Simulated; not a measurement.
**Nudged elastic band, with input and output: Ta16O (part 2 of 2)**

Ta16O (defect cell, 17 atoms in the cell); DFT PBE, scalar-relativistic, plane waves, PAW, no spin polarisation; cutoff 420 eV, 4×4×4 k-mesh, Gaussian smearing of 0.1 eV. The structure derives from a Materials Project entry. It belongs to a series of runs on one base structure; here: climbing-image band for the jump of O by 1.66 A.

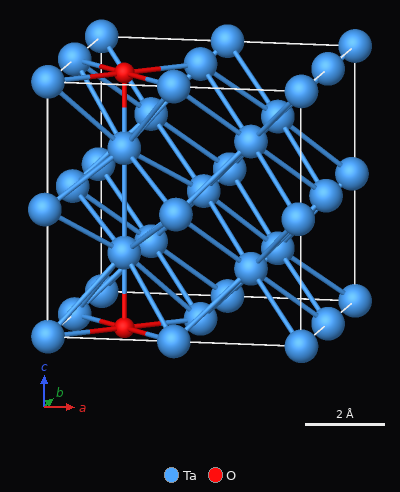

Figure 1. The starting structure (ball-and-stick view of the cell of the calculation, seen slightly off an axis). An atom can appear more than once, as a periodic image.

## Output, continued
```
  k-point 2: bands = ["-48.6853", "-48.6754", "-48.6625", "-48.6560", "-48.3784", "-48.3569", "-48.3449", "-48.3259", "-48.2858", "-48.2624", "-48.2590", "-48.2475", "-48.1195", "-48.0863", "-48.0842", "-48.0540", "-15.9225", "-15.6828", "-15.5588", "-15.5231", "-15.4802", "-15.4597", "-15.4421", "-15.4036", "-15.3622", "-15.3553", "-15.3125", "-15.2876", "-15.2805", "-15.2280", "-15.2034", "-15.1580", "-15.0966", "-15.0793", "-15.0525", "-14.9974", "-14.9805", "-14.9476", "-14.9241", "-14.9016", "-14.8521", "-14.8344", "-14.8097", "-14.7916", "-14.7856", "-14.7394", "-14.7021", "-14.6796", "-14.6474", "-14.6236", "-14.6020", "-14.5869", "-14.5690", "-14.5448", "-14.5120", "-14.4543", "-14.4048", "-14.3926", "-14.3772", "-14.3682", "-14.3505", "-14.3440", "-14.3254", "-14.3094", "-2.4167", "10.5572", "10.7795", "10.9905", "12.0281", "13.1388", "14.4561", "14.5899", "14.6384", "14.8027", "15.0873", "15.1435", "15.2449", "15.3375", "15.4430", "15.5560", "15.6503", "15.8199", "16.0751", "16.2212", "16.3474", "16.6462", "16.9011", "17.2232", "17.2794", "17.3074", "17.3621", "17.4703", "17.5960", "17.6360", "17.7974", "17.8500", "17.9884", "18.1519", "18.2331", "18.3382", "18.3995", "18.4884", "18.5729", "18.6691", "18.7146", "18.8048", "18.8934", "18.9780", "19.0425", "19.1539", "19.2661", "19.3650", "19.5450", "20.1953", "20.3358", "20.5383", "20.7012", "20.7789", "20.8872", "20.9916", "21.1019", "21.3834", "21.6019", "21.7009", "21.7603", "21.9793", "22.1576", "22.2487", "22.5436"]
  k-point 31: bands = ["-48.6853", "-48.6754", "-48.6625", "-48.6560", "-48.3784", "-48.3569", "-48.3449", "-48.3259", "-48.2858", "-48.2624", "-48.2590", "-48.2475", "-48.1195", "-48.0863", "-48.0842", "-48.0540", "-15.9225", "-15.6828", "-15.5588", "-15.5231", "-15.4802", "-15.4597", "-15.4421", "-15.4036", "-15.3622", "-15.3553", "-15.3125", "-15.2876", "-15.2805", "-15.2280", "-15.2034", "-15.1580", "-15.0966", "-15.0793", "-15.0525", "-14.9974", "-14.9805", "-14.9476", "-14.9241", "-14.9016", "-14.8521", "-14.8344", "-14.8097", "-14.7916", "-14.7856", "-14.7394", "-14.7021", "-14.6796", "-14.6474", "-14.6236", "-14.6020", "-14.5869", "-14.5690", "-14.5448", "-14.5120", "-14.4543", "-14.4048", "-14.3926", "-14.3772", "-14.3682", "-14.3505", "-14.3440", "-14.3254", "-14.3094", "-2.4167", "10.5572", "10.7795", "10.9905", "12.0281", "13.1388", "14.4561", "14.5899", "14.6384", "14.8027", "15.0873", "15.1435", "15.2449", "15.3375", "15.4430", "15.5560", "15.6503", "15.8199", "16.0751", "16.2212", "16.3474", "16.6462", "16.9012", "17.2232", "17.2794", "17.3074", "17.3621", "17.4703", "17.5960", "17.6361", "17.7975", "17.8500", "17.9884", "18.1520", "18.2331", "18.3382", "18.3995", "18.4884", "18.5729", "18.6691", "18.7146", "18.8048", "18.8934", "18.9780", "19.0425", "19.1539", "19.2661", "19.3650", "19.5450", "20.1953", "20.3358", "20.5383", "20.7012", "20.7789", "20.8872", "20.9916", "21.1019", "21.3834", "21.6019", "21.7009", "21.7603", "21.9793", "22.1576", "22.2487", "22.5436"]
this run last wrote the band of iteration 5 to [file]
--- NEB band (7 images, 5 band iterations, 212 SCF iterations) ---
  forward barrier  = 0.689576 eV
  backward barrier = 0.689578 eV
  lagrangian_above_aufbau_ev (what the smearing adds, to first order; not taken off the barriers): saddle image -0.045628 eV, end points -0.049950 and -0.049950 eV
  climbing image's point = of an order that was not read
  energies are F+E_penalty+E_count in eV, relative to image 0
  image     s (Å)  Δ vs image 0  max|band force component| (eV/Å)
      0    0.0000      0.000000                                 —
      1    0.3108      0.141083                          1.863e-2
      2    0.6216      0.483810                          1.752e-2
  *   3    0.9321      0.689576                          6.302e-3
      4    1.2427      0.483740                          1.757e-2
      5    1.5535      0.140983                          1.867e-2
      6    1.8644     -0.000002                                 —
  climbing-image geometry (image 3):
  cell:  # Å, volume = 292.5070 Å³
    - [6.6381247818, 0.0, 0.0]
    - [0.0, 6.6381247818, 0.0]
    - [0.0, 0.0, 6.6381247818]
  atoms:
    - { symbol: Ta, position: [-0.008047826150478044, -0.010824788383146119, -1.6418649609979404e-7] }
    - { symbol: Ta, position: [0.5080479818977, -0.010824280824670688, -3.3156449894534313e-7] }
    - { symbol: Ta, position: [-0.022601190512906832, 0.5087343143445804, -2.239804629764084e-6] }
    - { symbol: Ta, position: [-0.00483380061616777, -0.0057465820519066015, 0.4999998724516863] }
    - { symbol: Ta, position: [0.24999954602621374, 0.2412643136493702, 0.2726021421571986] }
    - { symbol: Ta, position: [0.5226025492850006, 0.5087345646936913, -2.506193658663661e-6] }
    - { symbol: Ta, position: [0.5048338179308056, -0.005745951161332784, 0.4999996763922629] }
    - { symbol: Ta, position: [0.7500005433859837, 0.2468903300752335, 0.24816750485069655] }
    - { symbol: Ta, position: [0.0018325757125321226, 0.5031092946946946, 0.5000001039946599] }
    - { symbol: Ta, position: [0.25000045718741126, 0.7608231888009602, 0.2580470635001184] }
    - { symbol: Ta, position: [0.2499993621359713, 0.2412653853518926, 0.7273985998092379] }
    - { symbol: Ta, position: [0.49816811058488975, 0.5031090323847023, 0.4999999941301022] }
    - { symbol: Ta, position: [0.750000431264126, 0.7557447523662194, 0.2548330039845413] }
    - { symbol: Ta, position: [0.7500004495088337, 0.24688997255240214, 0.7518319736670287] }
    - { symbol: Ta, position: [0.2500003194459056, 0.7608246218142196, 0.7419510738199913] }
    - { symbol: Ta, position: [0.7500003030086675, 0.7557465436298509, 0.7451650839744941] }
    - { symbol: O, position: [0.25000185510551226, 0.37499980826323975, 3.2924172660456294e-6] }
```

## The last band as extended XYZ (Å, eV, eV/Å)
```
17
Lattice="6.6381 0.0000 0.0000 0.0000 6.6381 0.0000 0.0000 0.0000 6.6381" Properties=species:S:1:pos:R:3:forces:R:3 image=0 energy=-159484.24004
Ta    0.0113    0.0113    0.0000    0.0011   0.0014  -0.0001
Ta    3.3077    0.0113    0.0000   -0.0013   0.0016  -0.0005
Ta    0.0113    3.3077    0.0000    0.0014  -0.0009  -0.0006
Ta   -0.0573   -0.0574    3.3191   -0.0011  -0.0004   0.0000
Ta    1.6595    1.6595    1.9572   -0.0001   0.0002   0.0031
Ta    3.3077    3.3077    0.0000   -0.0013  -0.0007  -0.0002
Ta    3.3764   -0.0574    3.3190    0.0008  -0.0001   0.0007
Ta    4.9786    1.6595    1.6623    0.0001  -0.0001   0.0031
Ta   -0.0574    3.3764    3.3190   -0.0001   0.0002   0.0003
Ta    1.6595    4.9786    1.6624    0.0001   0.0001   0.0024
Ta    1.6595    1.6596    4.6810   -0.0001  -0.0004  -0.0032
Ta    3.3764    3.3764    3.3191    0.0006   0.0004  -0.0003
Ta    4.9786    4.9786    1.6038   -0.0001   0.0002   0.0015
Ta    4.9786    1.6596    4.9758    0.0001  -0.0005  -0.0028
Ta    1.6595    4.9786    4.9757    0.0001  -0.0005  -0.0023
Ta    4.9786    4.9786    5.0342   -0.0001  -0.0003   0.0000
O     1.6596    1.6597    0.0001   -0.0001  -0.0004  -0.0011
17
Lattice="6.6381 0.0000 0.0000 0.0000 6.6381 0.0000 0.0000 0.0000 6.6381" Properties=species:S:1:pos:R:3:forces:R:3 image=1 energy=-159484.09895
Ta   -0.0296   -0.0269    0.0000    0.0775   0.1410   0.0000
Ta    3.3486   -0.0269    0.0000   -0.0775   0.1410   0.0000
Ta   -0.0061    3.3360    0.0000    0.1803  -0.0504   0.0000
Ta   -0.0546   -0.0537    3.3191   -0.0257   0.0376   0.0000
Ta    1.6595    1.6381    1.9372    0.0000   0.0920   0.1273
Ta    3.3252    3.3360    0.0000   -0.1803  -0.0504   0.0000
Ta    3.3737   -0.0537    3.3191    0.0257   0.0376   0.0000
Ta    4.9786    1.6544    1.6539    0.0000   0.0814   0.0194
Ta   -0.0377    3.3608    3.3191   -0.0869   0.0922   0.0000
Ta    1.6595    5.0111    1.6727    0.0000  -0.0379  -0.0642
Ta    1.6595    1.6381    4.7009    0.0000   0.0920  -0.1273
Ta    3.3567    3.3608    3.3191    0.0869   0.0922   0.0000
Ta    4.9786    4.9866    1.6309    0.0000  -0.0033  -0.0772
Ta    4.9786    1.6544    4.9842    0.0000   0.0814  -0.0194
Ta    1.6595    5.0111    4.9654    0.0000  -0.0379   0.0642
Ta    4.9786    4.9866    5.0072    0.0000  -0.0033   0.0772
O     1.6595    1.9521    0.0000    0.0000  -0.7048   0.0000
17
Lattice="6.6381 0.0000 0.0000 0.0000 6.6381 0.0000 0.0000 0.0000 6.6381" Properties=species:S:1:pos:R:3:forces:R:3 image=2 energy=-159483.75623
Ta   -0.0535   -0.0603    0.0000    0.0106   0.1096   0.0000
Ta    3.3725   -0.0603    0.0000   -0.0106   0.1096   0.0000
Ta   -0.0682    3.3662    0.0000    0.3242   0.0056   0.0001
Ta   -0.0463   -0.0474    3.3191   -0.0552   0.0371   0.0000
Ta    1.6595    1.6194    1.8888    0.0000   0.1179   0.3087
Ta    3.3872    3.3662    0.0000   -0.3241   0.0056   0.0001
Ta    3.3654   -0.0474    3.3191    0.0552   0.0371   0.0000
Ta    4.9786    1.6438    1.6463    0.0000   0.0883  -0.0018
Ta   -0.0086    3.3459    3.3191   -0.0860   0.0894   0.0000
Ta    1.6595    5.0371    1.6928    0.0000   0.0007  -0.0803
Ta    1.6595    1.6194    4.7493    0.0000   0.1179  -0.3086
Ta    3.3277    3.3459    3.3191    0.0860   0.0893   0.0000
Ta    4.9786    5.0030    1.6656    0.0000   0.0061  -0.0838
Ta    4.9786    1.6438    4.9918    0.0000   0.0883   0.0018
Ta    1.6595    5.0371    4.9453    0.0000   0.0007   0.0803
Ta    4.9786    5.0030    4.9726    0.0000   0.0061   0.0838
O     1.6595    2.2259    0.0000   -0.0001  -0.9092  -0.0002
17
Lattice="6.6381 0.0000 0.0000 0.0000 6.6381 0.0000 0.0000 0.0000 6.6381" Properties=species:S:1:pos:R:3:forces:R:3 image=3 energy=-159483.55046
Ta   -0.0534   -0.0719    0.0000    0.0028  -0.0024   0.0000
Ta    3.3725   -0.0719    0.0000   -0.0027  -0.0024   0.0000
Ta   -0.1500    3.3770    0.0000   -0.0032  -0.0018   0.0001
Ta   -0.0321   -0.0381    3.3191    0.0003   0.0063   0.0000
Ta    1.6595    1.6015    1.8096    0.0000   0.0018   0.0033
Ta    3.4691    3.3770    0.0000    0.0033  -0.0018   0.0001
Ta    3.3512   -0.0381    3.3191   -0.0003   0.0063   0.0000
Ta    4.9786    1.6389    1.6474    0.0000   0.0010   0.0012
Ta    0.0122    3.3397    3.3191   -0.0012  -0.0010   0.0000
Ta    1.6595    5.0504    1.7129    0.0000   0.0024  -0.0027
Ta    1.6595    1.6016    4.8286    0.0000   0.0018  -0.0032
Ta    3.3069    3.3397    3.3191    0.0012  -0.0010   0.0000
Ta    4.9786    5.0167    1.6916    0.0000  -0.0063  -0.0003
Ta    4.9786    1.6389    4.9908    0.0000   0.0010  -0.0012
Ta    1.6595    5.0504    4.9252    0.0000   0.0024   0.0028
Ta    4.9786    5.0167    4.9465    0.0000  -0.0063   0.0003
O     1.6595    2.4893    0.0000   -0.0001   0.0000  -0.0003
17
Lattice="6.6381 0.0000 0.0000 0.0000 6.6381 0.0000 0.0000 0.0000 6.6381" Properties=species:S:1:pos:R:3:forces:R:3 image=4 energy=-159483.75630
Ta   -0.0333   -0.0585    0.0000    0.0803  -0.0007   0.0000
Ta    3.3523   -0.0585    0.0000   -0.0803  -0.0007   0.0000
Ta   -0.2293    3.3591    0.0000   -0.3087  -0.1179   0.0001
Ta   -0.0060   -0.0244    3.3191    0.0838  -0.0062   0.0000
Ta    1.6595    1.6124    1.7277    0.0000  -0.0056  -0.3241
Ta    3.5484    3.3591    0.0000    0.3087  -0.1179   0.0001
Ta    3.3251   -0.0244    3.3191   -0.0838  -0.0062   0.0000
Ta    4.9786    1.6327    1.6682    0.0000  -0.0894   0.0861
Ta    0.0132    3.3348    3.3191    0.0017  -0.0883   0.0000
Ta    1.6595    5.0389    1.7130    0.0000  -0.1096  -0.0106
Ta    1.6595    1.6124    4.9104    0.0000  -0.0056   0.3243
Ta    3.3059    3.3348    3.3191   -0.0018  -0.0883   0.0000
Ta    4.9786    5.0259    1.7058    0.0000  -0.0371   0.0552
Ta    4.9786    1.6327    4.9700    0.0000  -0.0894  -0.0861
Ta    1.6595    5.0389    4.9251    0.0000  -0.1097   0.0106
Ta    4.9786    5.0260    4.9323    0.0000  -0.0372  -0.0552
O     1.6595    2.7527    0.0000   -0.0001   0.9092  -0.0002
17
Lattice="6.6381 0.0000 0.0000 0.0000 6.6381 0.0000 0.0000 0.0000 6.6381" Properties=species:S:1:pos:R:3:forces:R:3 image=5 energy=-159484.09905
Ta   -0.0132   -0.0325    0.0000    0.0642   0.0379   0.0000
Ta    3.3322   -0.0325    0.0000   -0.0642   0.0379   0.0000
Ta   -0.2777    3.3405    0.0000   -0.1272  -0.0920   0.0001
Ta    0.0286   -0.0080    3.3191    0.0771   0.0033   0.0000
Ta    1.6595    1.6426    1.6657    0.0000   0.0504  -0.1801
Ta    3.5968    3.3405    0.0000    0.1272  -0.0920   0.0000
Ta    3.2904   -0.0080    3.3191   -0.0771   0.0033   0.0000
Ta    4.9786    1.6177    1.6972    0.0000  -0.0922   0.0869
Ta    0.0056    3.3242    3.3191   -0.0194  -0.0814   0.0000
Ta    1.6595    5.0055    1.6891    0.0000  -0.1409  -0.0775
Ta    1.6595    1.6426    4.9725    0.0000   0.0504   0.1802
Ta    3.3135    3.3242    3.3191    0.0194  -0.0814   0.0000
Ta    4.9786    5.0323    1.7142    0.0000  -0.0376   0.0257
Ta    4.9786    1.6177    4.9409    0.0000  -0.0922  -0.0869
Ta    1.6595    5.0055    4.9490    0.0000  -0.1410   0.0775
Ta    4.9786    5.0323    4.9239    0.0000  -0.0376  -0.0257
O     1.6595    3.0266    0.0000    0.0000   0.7046  -0.0002
17
Lattice="6.6381 0.0000 0.0000 0.0000 6.6381 0.0000 0.0000 0.0000 6.6381" Properties=species:S:1:pos:R:3:forces:R:3 image=6 energy=-159484.24004
Ta   -0.0028    0.0000    0.0000   -0.0028   0.0001  -0.0005
Ta    3.3219    0.0000    0.0000    0.0031   0.0001  -0.0001
Ta   -0.2975    3.3191    0.0000   -0.0031  -0.0001  -0.0004
Ta    0.0556    0.0000    3.3191    0.0000  -0.0001  -0.0003
Ta    1.6596    1.6709    1.6481   -0.0006   0.0014  -0.0009
Ta    3.6167    3.3191    0.0000    0.0031  -0.0001   0.0002
Ta    3.2633    0.0000    3.3190    0.0015  -0.0001   0.0002
Ta    4.9786    1.6021    1.7169    0.0003  -0.0001   0.0002
Ta   -0.0028    3.3191    3.3191   -0.0023   0.0001  -0.0005
Ta    1.6595    4.9672    1.6481   -0.0002  -0.0013  -0.0007
Ta    1.6595    1.6709    4.9899   -0.0001   0.0011   0.0014
Ta    3.3219    3.3191    3.3190    0.0024   0.0001   0.0001
Ta    4.9786    5.0359    1.7169   -0.0003   0.0006   0.0004
Ta    4.9786    1.6022    4.9212    0.0000  -0.0011  -0.0004
Ta    1.6596    4.9673    4.9899   -0.0005  -0.0013   0.0016
Ta    4.9785    5.0359    4.9212    0.0007   0.0008  -0.0001
O     1.6596    3.3191    0.0001   -0.0011  -0.0001  -0.0004
```

The run was set up as follows.

## Input
```yaml
crystal:
  lattice:
    - [6.6381247818, 0.0, 0.0]
    - [0.0, 6.6381247818, 0.0]
    - [0.0, 0.0, 6.6381247818]
  atoms:
    - { symbol: Ta, position: [0.0017091554, 0.0017031749, -8.23e-07] }
    - { symbol: Ta, position: [0.4982956138, 0.0016996049, 4.1487e-06] }
    - { symbol: Ta, position: [0.0017081921, 0.4982851359, 5.5647e-06] }
    - { symbol: Ta, position: [-0.0086332206, -0.0086408988, 0.4999988686] }
    - { symbol: Ta, position: [0.250000907, 0.2499948546, 0.2948402898] }
    - { symbol: Ta, position: [0.4982899043, 0.4982823689, 8.23e-07] }
    - { symbol: Ta, position: [0.5086367424, -0.0086443453, 0.4999903815] }
    - { symbol: Ta, position: [0.7499991924, 0.24999701, 0.2504204307] }
    - { symbol: Ta, position: [-0.008644693, 0.5086404961, 0.4999966753] }
    - { symbol: Ta, position: [0.2499985871, 0.7499968249, 0.2504270289] }
    - { symbol: Ta, position: [0.2500008076, 0.25000299, 0.7051758357] }
    - { symbol: Ta, position: [0.5086382671, 0.5086398192, 0.5000052518] }
    - { symbol: Ta, position: [0.7500015574, 0.749993658, 0.2416033032] }
    - { symbol: Ta, position: [0.7499990004, 0.2500031638, 0.7495765962] }
    - { symbol: Ta, position: [0.2499985328, 0.7500066981, 0.7495716006] }
    - { symbol: Ta, position: [0.7500013733, 0.7500030771, 0.758376714] }
    - { symbol: O, position: [0.2500059425, 0.2500195461, 1.24187e-05] }
basis:
  ecutwfc: 420
  xc_grid: 2
kpoints:
  mp_grid: { grid: [4, 4, 4], shift: [0.5, 0.5, 0.5] }
hamiltonian:
  xc: pbe
scf:
  occupations: { method: gaussian, width: 0.1 }
output:
  forces: true
neb:
  images: 5
  f_tol: 0.05
  max_iterations: 70
  order_check: false
  final_atoms:
    - { symbol: Ta, position: [-0.0004234038, -9.996e-07, 3.1638e-06] }
    - { symbol: Ta, position: [0.5004204307, -8.076e-07, -2.99e-06] }
    - { symbol: Ta, position: [-0.0448241643, 0.5000008076, 2.99e-06] }
    - { symbol: Ta, position: [0.008376714, 1.3733e-06, 0.5000030771] }
    - { symbol: Ta, position: [0.2500055647, 0.2517081921, 0.2482851359] }
    - { symbol: Ta, position: [0.5448402898, 0.500000907, -5.1454e-06] }
    - { symbol: Ta, position: [0.4916033032, 1.5574e-06, 0.499993658] }
    - { symbol: Ta, position: [0.7499966753, 0.241355307, 0.2586404961] }
    - { symbol: Ta, position: [-0.0004283994, 0.4999985328, 0.5000066981] }
    - { symbol: Ta, position: [0.250000823, 0.7482899043, 0.2482823689] }
    - { symbol: Ta, position: [0.249999177, 0.2517091554, 0.7517031749] }
    - { symbol: Ta, position: [0.5004270289, 0.4999985871, 0.4999968249] }
    - { symbol: Ta, position: [0.7500052518, 0.7586382671, 0.2586398192] }
    - { symbol: Ta, position: [0.7499988686, 0.2413667794, 0.7413591012] }
    - { symbol: Ta, position: [0.2500041487, 0.7482956138, 0.7516996049] }
    - { symbol: Ta, position: [0.7499903815, 0.7586367424, 0.7413556547] }
    - { symbol: O, position: [0.2500124187, 0.5000059425, 1.95461e-05] }
```

Launched with:
```bash
dft run input.yaml --threads 4 --pin off --max-ram 10240MiB --backend cpu --events-out ev --progress --plain --runs-dir out
```

## Summary

- outcome: converged
- highest image above the start: 0.690 eV
- highest image above the end: 0.690 eV
- electrons treated: 214
- hardware: 4 threads of Intel Xeon @ 2.50GHz (Skylake/Cascade Lake), 189 GiB of memory available, shared host
- wall time: 39 min (CPU time 1.7 h)
- peak memory: 4.7 GiB

Spin–orbit coupling is left out, which matters for Ta. The order of the saddle point was not checked.
